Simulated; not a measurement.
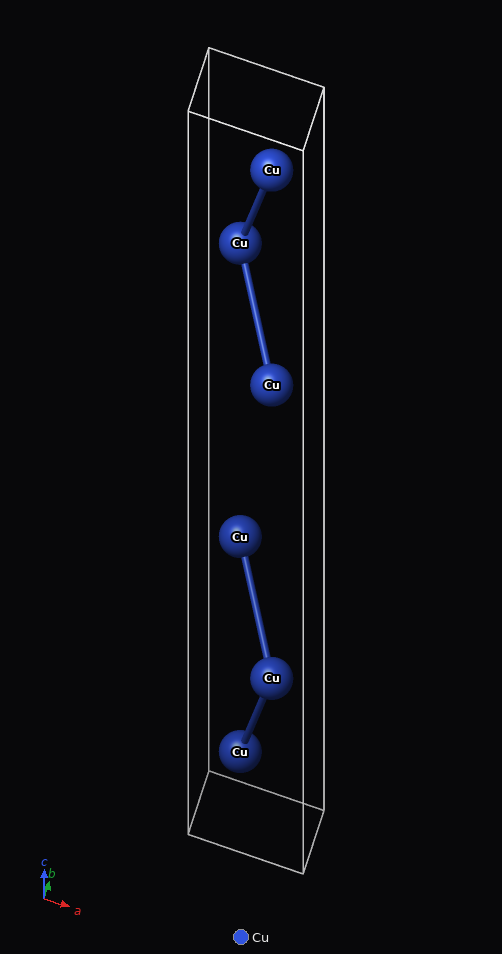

Structure drawing (ball-and-stick), viewed from a general direction. The conventional unit cell is drawn as a box.

Cu, space group P-3m1 (No. 164), a = 2.52 Å, b = 2.52 Å, c = 13.85 Å, α = 90.00°, β = 90.00°, γ = 120.00°.

Level of theory: DFT PBEsol, scalar-relativistic, plane waves, PAW. Settings were a basis cut at 420 eV, k-points about 0.11 Å⁻¹ apart, Gaussian smearing of 0.15 eV, no spin polarisation.

### Classify it as metallic or gapped, with the value.

No gap: in this calculation bands cross the Fermi level.

### What is the computed pressure?

The computed pressure is -3.0 GPa (stretched: it would shrink).

Provenance: a structure listed in the Materials Project. The crystal was then opened or pressed together across a cut. A calculation with the program used it as input.

Cost: the PBEsol single point behind this (6 atoms in its input) took 49 s of wall time on 2 threads of Intel Xeon Platinum 8259CL (Skylake/Cascade Lake), with a peak memory of 1.4 GiB. The host was shared with other jobs. The program was a development build.
